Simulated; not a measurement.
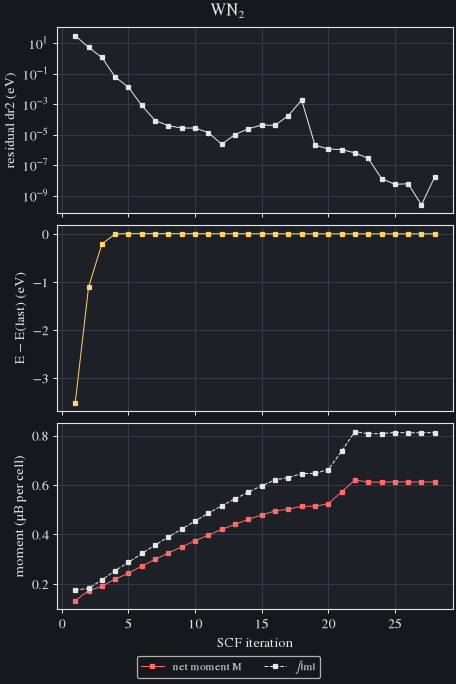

Convergence history. SCF iterations of a calculation: density residual dr2, Harris–Foulkes energy less its last value, magnetic moments. The run: WN$_{2}$ (R-3m, 6 atoms in the cell), by DFT, PBE+U, PAW, plane waves, scalar-relativistic; cutoff 420 eV, 6×6×6 k-mesh, Fermi–Dirac smearing of 0.05 eV, collinear spins, U = 1.3 eV on W d. Setting under test: parallel moments scaled by 0.2, no search for lower states. dr2 is the charge part; the magnetisation has a residual of its own.

Converged, in 28 iterations. The residual falls unevenly and jumps up by a factor of two or more 5 times on the way down, most sharply at step 28 (by a factor of about 70). The program keeps the magnetisation out of the quasi-Newton mixer until iteration 16 and then restarts the mixer with it. The program put off closing at iteration 25, as the moment had not settled. The residual starts near 30 and ends near 2 × 10⁻⁸ eV. The net moment goes from 0.1 to 0.6 μB per cell. ∫|m| ends at 0.8 μB.

Time and hardware: the run behind this (6 atoms in its input) took 33 s (wall time) on 2 threads of Arm Neoverse N1, with a peak memory of 0.48 GiB. The host was shared with other jobs. The program was a development build.
